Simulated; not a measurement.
System: ScTe.

Space group P6_3/mmc; the calculation finds a residual pressure of about 3 GPa at this fixed cell.

```cif
data_structure
_symmetry_space_group_name_H-M 'P 1'
_symmetry_Int_Tables_number 1
_cell_length_a 4.1220
_cell_length_b 4.1220
_cell_length_c 6.7350
_cell_angle_alpha 90.000
_cell_angle_beta 90.000
_cell_angle_gamma 120.000
_cell_volume 99.10
loop_
_atom_site_label
_atom_site_type_symbol
_atom_site_fract_x
_atom_site_fract_y
_atom_site_fract_z
_atom_site_occupancy
Sc1 Sc 0.00000 0.00000 0.00000 1
Sc2 Sc 0.00000 0.00000 0.50000 1
Te1 Te 0.33333 0.66667 0.25000 1
Te2 Te 0.66667 0.33333 0.75000 1
```

Computed with an electronic-structure code, DFT PBE, scalar-relativistic, plane waves, PAW.

Question: What will a map of ρ − Σ ρ(atoms) show?

Answer: Sc–Te (2.92 Å): Δρ is +0.03 e/Å³ at the midpoint. Sc–Sc (3.37 Å): Δρ is +0.02 e/Å³ at the midpoint. Over the whole cell, outside the masked cores, the largest gain, 0.05 e/Å³, lies 1.3 Å from a tellurium nucleus and 1.9 Å from a scandium one, and the largest loss, 0.04 e/Å³, lies 1.1 Å from a scandium nucleus. In all about 0.17 e an atom is rearranged against the free atoms. Bader charges: Sc +1.37 and Te −1.37 e.

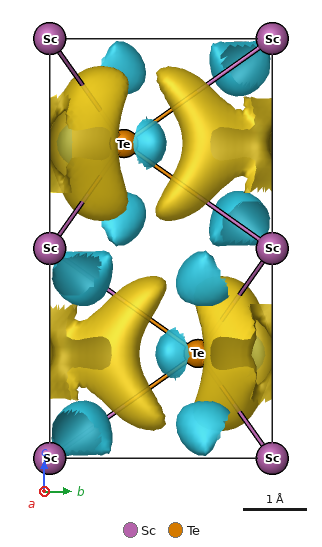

Computed deformation density: yellow surfaces at +0.02 and cyan ones at −0.02 e/Å³, in the conventional cell seen along the a axis (the regions close to the nuclei are left out).

Cores are masked to 1.0 Å (Sc) and 0.9 Å (Te).

Core electrons are frozen (PAW), so the fields are smoothed inside the atomic spheres.

Cost of the run: 38 s on 1 thread of Arm Neoverse V1, with other jobs on the host, peak memory 0.43 GiB.
